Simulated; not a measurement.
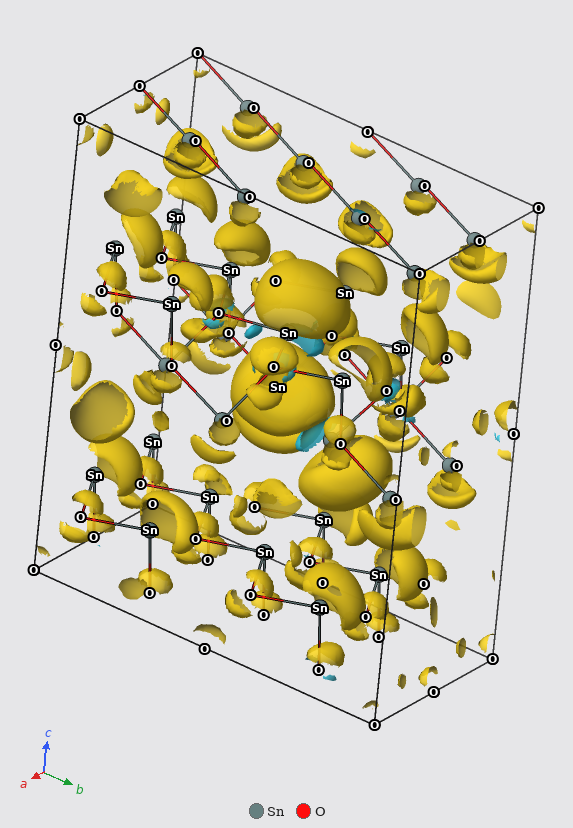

An oxygen vacancy in SnO (64-site supercell, charge +2 at the neutral defect's positions). Change of density from the neutral defect, for each electron removed, positive where density is lost: yellow surfaces at +0.002 and cyan ones at −0.002 1/Å³, in the supercell (defect at the centre) seen slightly off an axis (the regions close to the nuclei are left out). Cores are masked to 0.9 Å (Sn) and 0.6 Å (O).

Host space group Pmn2_1; k mesh 1×1×1 (Γ alone, too coarse to place levels well against the band edges), Gaussian smearing of 0.05 eV; spin-polarised; the charge is compensated by a uniform background, with no correction for the cell's size. The host cell comes from a database of computed structures, not from a measurement. The defect started at one place with small seeded moments; other sites and spin states weren't tried.

Method: DFT PBE, scalar-relativistic, plane waves, PAW.

The plotted fields are those of the smooth pseudo-waves, so they aren't physical inside the PAW spheres.

Where does the charge come from or go?

Answer. The map is the change of the whole density, so it holds the host's screening as well as the carrier: about 10 % of it stands above the even share that like atoms far from the site hold, and about 20 % lies on the three atoms within 2.0 Å of the site, out of 63. The largest shares are on one Sn atom 1.9 Å from the site (under 10 %) and two Sn atoms 2.0 Å from the site (10 % together). Shares are sums over atomic cells sized by the Bader volumes. The moment goes from 0.0 to 1.2 μB; a value that isn't whole means levels partly filled, by the smearing or over the k-points.

Run times: 110 s (charged defect), 5.8 s (perfect supercell) and 100 s (neutral defect), on 8 threads of Arm Neoverse V1, with other jobs on the host.
